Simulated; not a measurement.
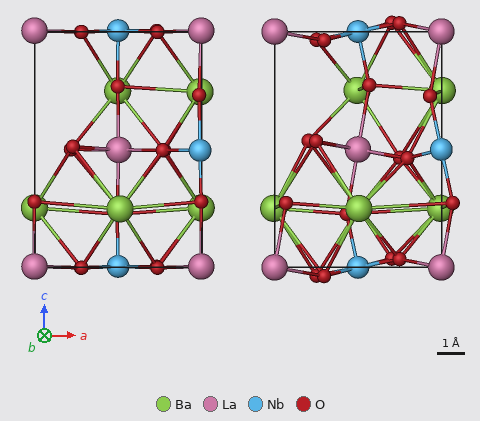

Two geometries of a crystal of Ba₂LaNbO₆ (set up in P1), drawn at one scale. One is the start of a relaxation, the other its converged end. A ball-and-stick model of the cell of the calculation, seen along the b axis.

Method: DFT PBE, scalar-relativistic, plane waves, PAW. Set-up: plane-wave cutoff 420 eV; k-point mesh 2 × 2 × 2; occupations gaussian; smearing width 0.02 eV; mesh shifted by (0.5, 0.5, 0.5); no spin polarisation; atoms relaxed in a fixed cell; force threshold 0.03 eV/Å; at most 25 steps.

Which one is relaxed?

The right one is the relaxed one. The largest moves, 0.44 Å, are those of O atoms. By element the largest moves are O 0.44 Å, Ba 0.14 Å, La 0.07 Å, Nb 0.07 Å. The cell doesn't change. Some distances before and after: Ba–O 3.021 → 3.489 Å, Ba–O 3.184 → 2.717 Å, Ba–O 3.052 → 3.513 Å, Ba–O 3.115 → 3.547 Å. Among the angles between lasting bonds that change: La–O–Nb 178.9° → 157.7°, La–O–Nb 176.9° → 157.7°, La–O–Nb 177.6° → 159.8°. The space group (tolerance 0.01 Å) goes from P1 (No. 1) to P2_1/c (No. 14). The energy falls by 40.8 meV per atom in 8 accepted moves (12 points after the start). The largest force component goes from 1.9 to 0.0039 eV/Å. The line search rejected the trial steps at points 1, 9, 11 of the run, counted from 0. 1 step only repeated the SCF at the same geometry. The forces were under the threshold at step 8 (counted from 0), but the run went on from there.

Time and hardware: the PBE relaxation behind this (20 atoms in its input) took 72 s on 8 threads of Intel Xeon at 2.5 GHz (Skylake/Cascade Lake), with a peak memory of 1.1 GiB. The command was `dft run input.yaml --threads 8 --pin off --max-ram 14336MiB --backend cpu --events-out ev --progress --plain --runs-dir out`. The host was shared, and the program was a development build.
